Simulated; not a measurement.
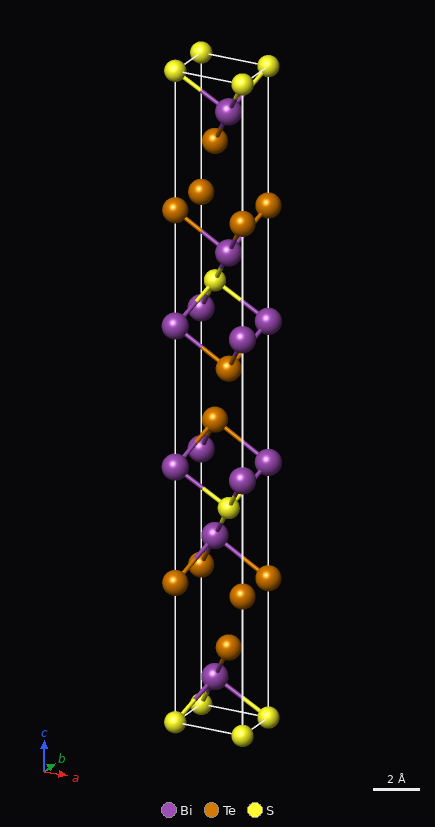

View slightly off an axis, drawn as a ball-and-stick model. Thin lines show the conventional unit cell, with boundary atoms drawn in all their periodic places.

The composition is Bi2Te2S.

**Give the coordination environment of Te.**

Each Te has three Bi in a trigonal pyramidal arrangement at about 3.0 Å.

**Describe the bonded network.**

The contacts within bonding distance build Bi2Te2S layers parallel to (001).

The cell started as a structure based on an entry of the Crystallography Open Database. Atoms and cell were optimised with DFT PBE+D3(BJ), scalar-relativistic, plane waves, PAW.

The PBE+D3(BJ) cell relaxation behind this (5 atoms in its input) took 72 s on 2 threads of Arm Neoverse V2, with a peak memory of 1 GiB. The host was shared, so the time is rough. The program was a development build.
